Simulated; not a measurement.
**TaAgO$_{3}$: density, localisation and related maps**

Input

```
crystal:
  lattice:
    - [2.784005869, 1.6073465379, 4.6427649192]
    - [-2.784005869, 1.6073465379, 4.6427649192]
    - [0.0, -3.2146930757, 4.6427649192]
  atoms:
    - { symbol: Ta, position: [-0.0035075467, -0.0035075467, -0.0035075467] }
    - { symbol: Ta, position: [0.4964924533, 0.4964924533, 0.4964924533] }
    - { symbol: Ag, position: [0.2489139399, 0.2489139399, 0.2489139399] }
    - { symbol: Ag, position: [0.7489139399, 0.7489139399, 0.7489139399] }
    - { symbol: O, position: [0.8092334637, 0.6945047589, 0.2530553841] }
    - { symbol: O, position: [0.2530553841, 0.8092334637, 0.6945047589] }
    - { symbol: O, position: [0.6945047589, 0.2530553841, 0.8092334637] }
    - { symbol: O, position: [0.7530553841, 0.1945047589, 0.3092334637] }
    - { symbol: O, position: [0.1945047589, 0.3092334637, 0.7530553841] }
    - { symbol: O, position: [0.3092334637, 0.7530553841, 0.1945047589] }
kpoints:
  mp_grid: { grid: [6, 6, 6] }
hamiltonian:
  xc: pbesol
scf:
  occupations: { method: fermi_dirac, width: 0.02 }
relax:
  f_tol: 0.005
  cell: {}
output:
  write_density: true
  write_potential: true
  elf: true
  volumetric_format: npy
```

Launched as:

```sh
dft run input.yaml --threads 8 --pin off --max-ram 20275MiB --backend cpu --events-out ev --progress --plain --runs-dir out
```

Below, planes, directions and counts refer to the conventional cell (a = 5.48 Å, b = 5.48 Å, c = 13.80 Å, α = 90.00°, β = 90.00°, γ = 120.00°).

The fields are those of the relaxed geometry.

Space group R-3c; started from the measured structure prototype, which need not be the ambient phase.

These are results of DFT, PBEsol, plane waves, PAW, not measurements.

In a PAW calculation such maps are meaningful between the atoms, not at the nuclei.

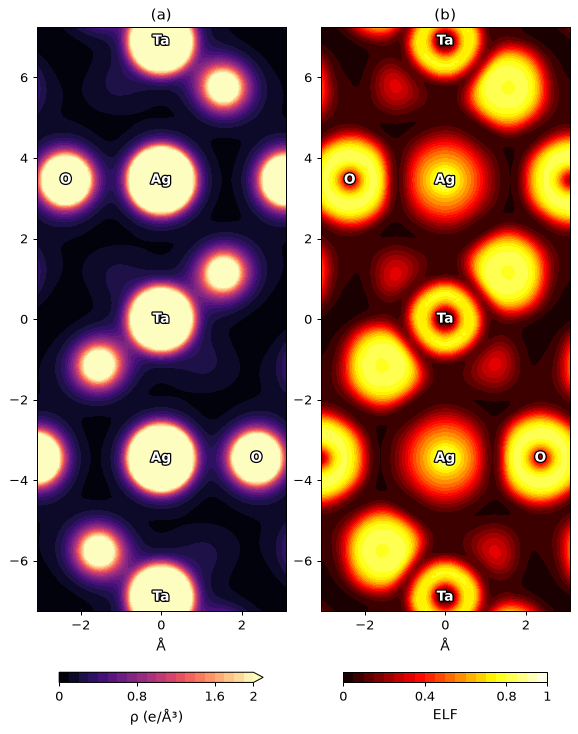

Figure 1. (a) valence charge density (pseudo); (b) electron localisation function on the (010) plane of the conventional cell.

Read the bonding off the picture.

Answer.
- Atoms in the plane: Ta, Ag and O.
- Atoms just off the plane (O, 0.5 Å away) can leave unmarked features too.
- Ag–O (2.37 Å): ρ is about 0.35 e/Å³ halfway; the ELF is about 0.10 at the midpoint: no shared electron pair shows on this line.
- Between the atoms the lowest density in this plane is 0.05 e/Å³.
- The features right at Ta and Ag lie inside the PAW spheres, where the map follows smoothed inner orbitals and isn't to be read closely.

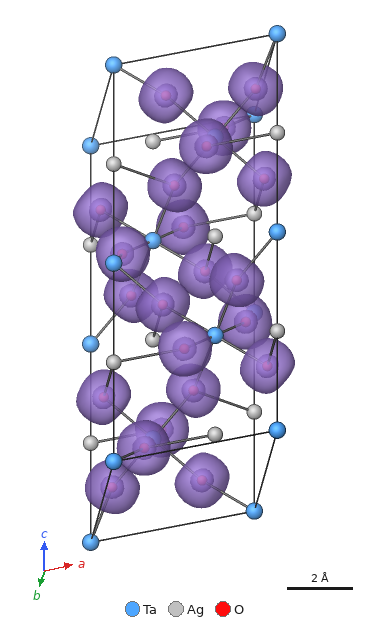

Figure 2. Isosurface of the electron localisation function at 0.7 (purple), seen at an oblique angle. Only the valence region is drawn (cores and ρ < 0.01 e/Å³ removed). Sticks mark near contacts.

Where are the electrons localised?

Answer. At this value the surface marks out 18 regions wrapped around O (the valence shell of each), counted in one cell of 30 atoms. Regions shared between cells count once.


Ta–O (1.99 Å): the ELF peaks at about 0.85 in the valence shell of O, 0.6 Å from its nucleus, and drops to about 0.20 between the two atoms (no shared electron pair shows on this line).

Metal or insulator at this level of theory?

Answer. It is gapped, with a Kohn–Sham gap of 1.8 eV at the computed k-points (the band edges may lie off the mesh, which would make the gap smaller).

Time and hardware: the PBEsol relaxation behind this (10 atoms in its input) needed 14 s of wall time on 8 threads of Intel Xeon 6975P-C (Granite Rapids), with a peak memory of 0.8 GiB. The host was shared, and the program was a development build.
